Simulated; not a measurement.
BaZn$_{2}$As$_{2}$

The calculation's input:

```
crystal:
  lattice:
    - [-2.0749672064, 2.0749672064, 6.8112228254]
    - [2.0749672064, -2.0749672064, 6.8112228254]
    - [2.0749672064, 2.0749672064, -6.8112228254]
  atoms:
    - { symbol: Ba, position: [0.0, 0.0, 0.0] }
    - { symbol: Zn, position: [0.75, 0.25, 0.5] }
    - { symbol: Zn, position: [0.25, 0.75, 0.5] }
    - { symbol: As, position: [0.6360245128, 0.6360245128, 0.0] }
    - { symbol: As, position: [0.3639754872, 0.3639754872, 0.0] }
basis:
  ecutwfc: 420
kpoints:
  mp_grid: { grid: [8, 8, 8] }
hamiltonian:
  xc: hse06
scf:
  occupations: { method: gaussian, width: 0.1 }
output:
  forces: true
  stress: true
  eigenvalues: true
  populations: true
  dos: { projected: true, de: 0.02 }
  bader: false
  write_density: true
  write_potential: true
  elf: true
  volumetric_format: npy
```

Command:

```sh
dft run input.yaml --threads 4 --pin off --max-ram 10240MiB --backend cpu --events-out ev --progress --plain --runs-dir out
```

Below, planes, directions and counts refer to the conventional cell (a = 4.15 Å, b = 4.15 Å, c = 13.62 Å, α = 90.00°, β = 90.00°, γ = 90.00°).

Space group I4/mmm; a structure from a database of computed crystals, not necessarily the ambient phase.

These are results of DFT HSE06, scalar-relativistic, plane waves, PAW, not measurements.

In a PAW calculation such maps are meaningful between the atoms, not at the nuclei.

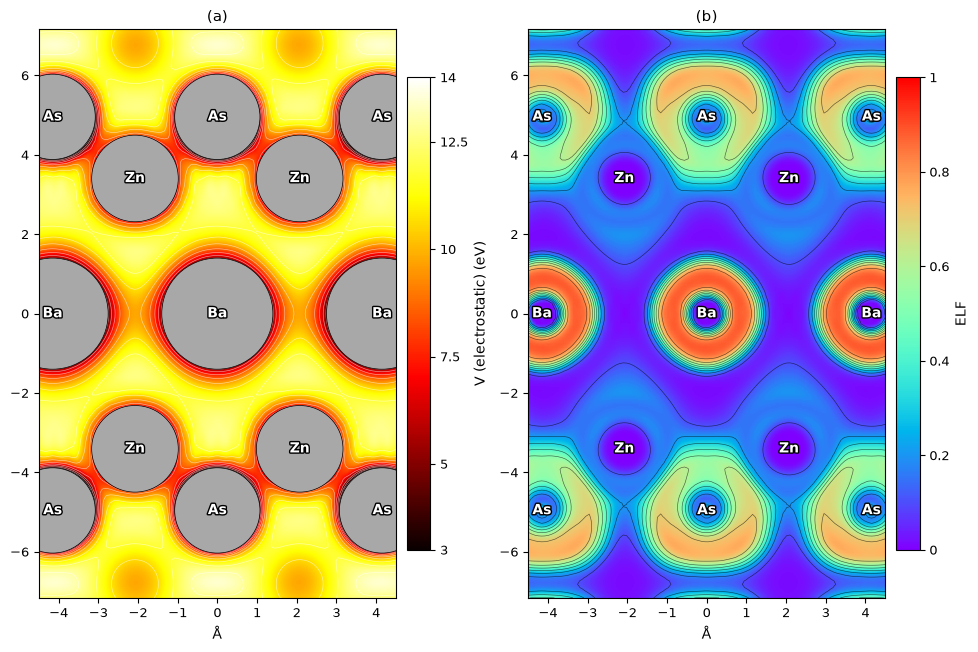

Figure 1. (a) electrostatic potential (local pseudopotential plus Hartree) felt by an electron; (b) electron localisation function on the (100) plane of the conventional cell. Grey discs cover the atomic cores in the potential map.

**Describe what can be read from this map.**

Atoms in the plane: Ba, Zn and As.
Zn–As (2.59 Å): the ELF is about 0.55 at the midpoint.
The features right at Ba lie inside the PAW spheres, where the map follows smoothed inner orbitals and isn't to be read closely.
Outside the cores the potential energy rises away from the atoms and is highest about 1.8 Å from the nearest atoms; its zero is arbitrary.

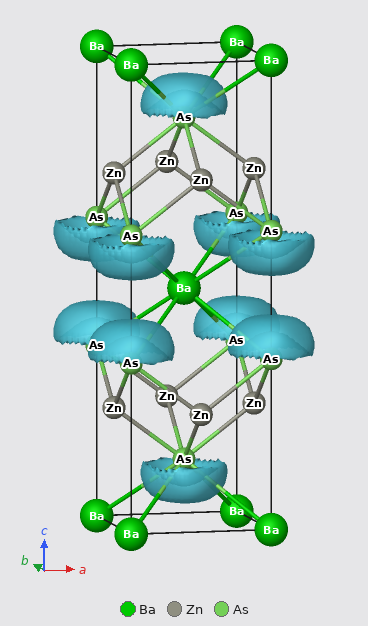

Figure 2. Isosurface of the electron localisation function at 0.7 (cyan), seen slightly off an axis. Core shells and regions of very low density are left out. Sticks mark near contacts.

**What do the ELF domains correspond to?**

The surface consists of four regions wrapped around As (the valence shell of each), counted in one cell of 10 atoms. Any copies at cell faces, edges or corners count once. Profiles from the grid: Ba–As (3.47 Å): the ELF peaks at about 0.75 in the valence shell of As, 1.2 Å from its nucleus, and drops to about 0.10 between the two atoms (no shared electron pair shows on this line).

**Does the calculation make it a metal, or give it a gap?**

It is gapped, with a Kohn–Sham gap of 0.25 eV on the k-point mesh (the band edges may lie off the mesh, which would make the gap smaller).

Time and hardware: the HSE06 single point behind this (5 atoms in its input) needed 8.4 min (wall time) on 4 threads of Intel Xeon Platinum 8259CL (Skylake/Cascade Lake), with a peak memory of 9.3 GiB. The host was shared with other jobs. The program was a development build.
